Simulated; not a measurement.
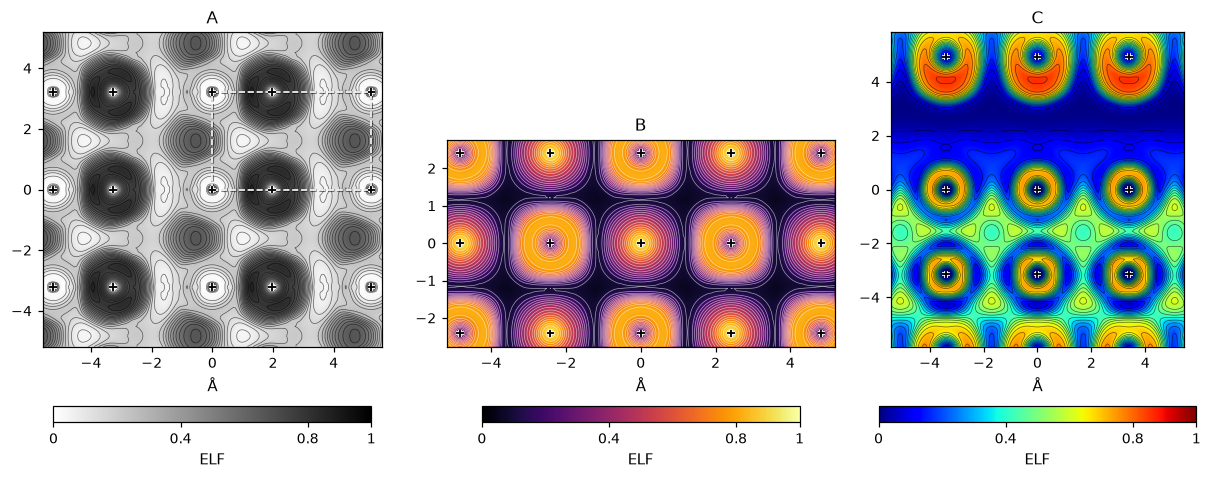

The ELF of 3 systems, each on a plane through atoms (crosses mark nuclei in the plane).

Level of theory: DFT PBE, scalar-relativistic, plane waves, PAW.

System 1: CdO, the (100) plane of the conventional cell. Space group Fm-3m; started from the CdO prototype; changed on purpose from its base cell (volume × 1.040); computed pressure about −4 GPa in this cell.

System 2: GaN, the (11̄0) plane of the conventional cell. Space group P6₃mc; started from the GaN prototype.

```
CELL_PARAMETERS angstrom
3.21838 0.00000 0.00000
-1.60919 2.78719 0.00000
0.00000 0.00000 5.24316
ATOMIC_POSITIONS crystal
Ga 0.33333 0.66667 0.99914
Ga 0.66667 0.33333 0.49914
N 0.33333 0.66667 0.37586
N 0.66667 0.33333 0.87586
```

System 3: Ta$_{2}$Se, the (100) plane of the conventional cell. Space group P4/nmm; started from the Ta2Se prototype; changed on purpose from its base cell (volume × 1.040); the program warned that a starting moment wasn't kept; spin-polarised, but the moments vanished.

```
Ta Se
1.0
     3.39332    0.00000    0.00000
     0.00000    3.39332    0.00000
     0.00000    0.00000   10.94906
Ta Se
4 2
Direct
  0.50000 0.00000 0.78184
  0.00000 0.50000 0.21816
  0.50000 0.00000 0.06943
  0.00000 0.50000 0.93057
  0.50000 0.00000 0.33181
  0.00000 0.50000 0.66819
```

Question: Match each panel to its system.

Answer: Panel A is system 2, GaN: the plane holds Ga and N. Ga–N (1.98 Å): the ELF peaks at about 0.85 in the valence shell of N, 0.7 Å from its nucleus, and is about 0.45 at the midpoint. Panel B is system 1, CdO: the plane holds Cd and O. Cd–O (2.42 Å): the ELF is about 0.10 at the midpoint; no shared electron pair shows on this line. Panel C is system 3, Ta$_{2}$Se: the plane holds Ta and Se.

Wall time of the runs: PBE single point (2 runs, 2 to 4 atoms), 0.76 to 25 s each; PBE fixed-volume relaxation (6 atoms), 62 s. They ran on 4 threads of Arm Neoverse V2. Launch command: `dft run input.yaml --threads 4 --pin off --max-ram 7168MiB --backend cpu --events-out ev --progress --plain --runs-dir out`. This isn't a like-for-like benchmark. The hosts were shared, and the program was a development build.
